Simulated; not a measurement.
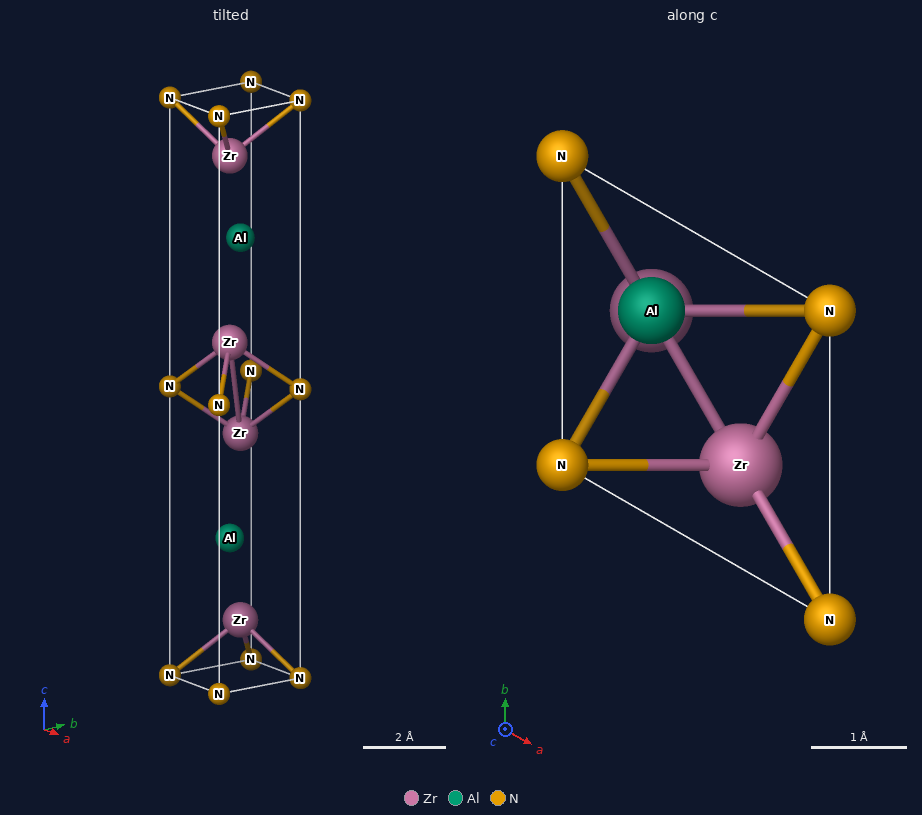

The crystal in a ball-and-stick representation, seen slightly off an axis and along the c axis. Lines trace the edges of the conventional unit cell. Cell: a = 3.25 Å, b = 3.25 Å, c = 14.42 Å, α = 90.00°, β = 90.00°, γ = 120.00°.

Starting structure: a structure listed in the Materials Project. Earlier steps of the study may have refined or changed the cell and positions. It was run through an electronic-structure code as a DFT input.

> Describe the crystal.

Its composition is Zr$_{2}$AlN. The lattice is primitive hexagonal and the space group P6_3/mmc (No. 194). The cell has 8 atoms, namely 4 Zr, 2 Al, 2 N.

Run with an electronic-structure code, DFT PBE, scalar-relativistic, plane waves, PAW and these settings: wavefunction cutoff 420 eV, 12×12×4 k-points, Gaussian smearing of 0.1 eV, no spin polarisation.

> What does the calculation say: metal or gapped?

No gap: in this calculation bands cross the Fermi level.

> List the Bader charges.

Zr +1.35 e; Al -0.82 e; N -1.87 e.

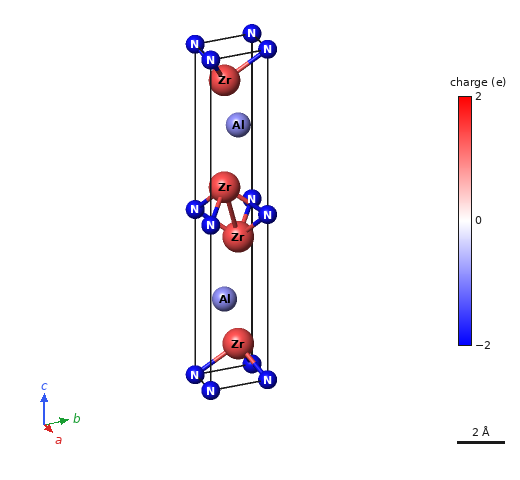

The atoms coloured by those charges. The run's cell of 8 atoms is drawn.

> Does this geometry sit at a stationary point of the energy?

Yes. All forces vanish to within 0.01 eV/Å. The pressure is 0.0 GPa, close to zero.

Timing: a run of the PBE single point behind this (8 atoms in its input) took 57 s on one thread of AMD EPYC 9R45 (Zen 5), with a peak memory of 0.8 GiB. The command was `dft run input.yaml --threads 1 --pin off --max-ram 2560MiB --backend cpu --events-out ev --progress --plain --runs-dir out`. The host was shared, and the program was a development build.
